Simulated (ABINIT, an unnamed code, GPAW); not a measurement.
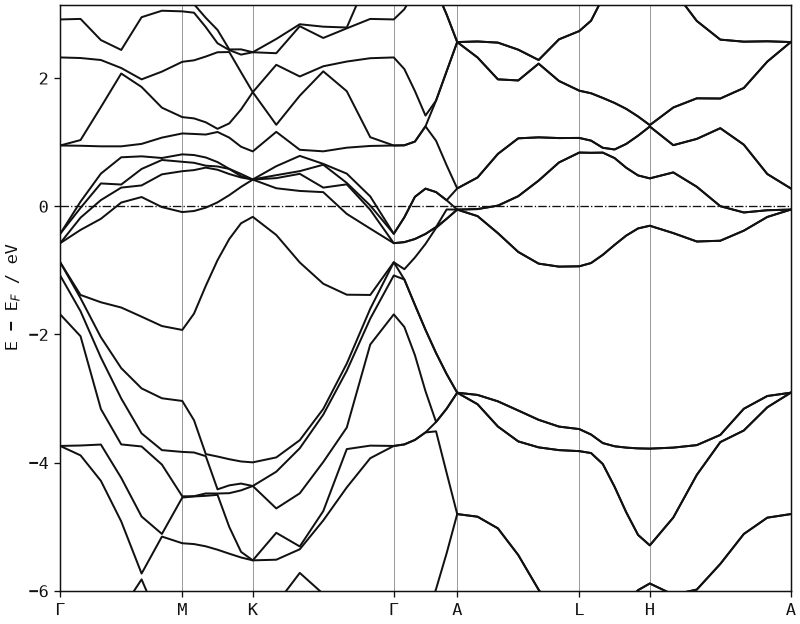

Band structure. Energies are counted from the Fermi level. The path runs straight from each named point to the next. The path has few k points, so lines between them are rough.

Q: Which of these calculations gave it?
A. CrAgS₂, space group R3m (No. 160), 4 atoms in the primitive cell (a = 3.497 Å, c = 20.481 Å (hexagonal axes)); LDA
B. NiAs-type TiTe, space group P6_3/mmc, 4 atoms in the cell (a = 3.842 Å, c = 6.403 Å (hexagonal axes)); PBEsol
C. GeSe, space group Pnma, 8 atoms in the cell (a = 10.79 Å, b = 3.82 Å, c = 4.38 Å, α = 90.00°, β = 90.00°, γ = 90.00°); C09-vdW+SOC

A: B. A metal: bands cross the Fermi level along this path. At Γ the nearest levels lie 0.43 eV below and 0.95 eV above the Fermi level. A hexagonal (primitive) lattice: the path Γ–M–K–Γ–A–L–H–A runs through the special points of its Brillouin zone.

unnamed code; PBEsol, PAW data sets made for the crystal, no spin polarisation, no spin-orbit coupling, 8×8×4 k mesh, Fermi-Dirac smearing of 0.05 eV.

Spin-orbit coupling is left out, which matters for Te. The cell is at 3 GPa in this functional. Bands are joined in order of energy, so crossings between the computed points show as kinks or gaps.
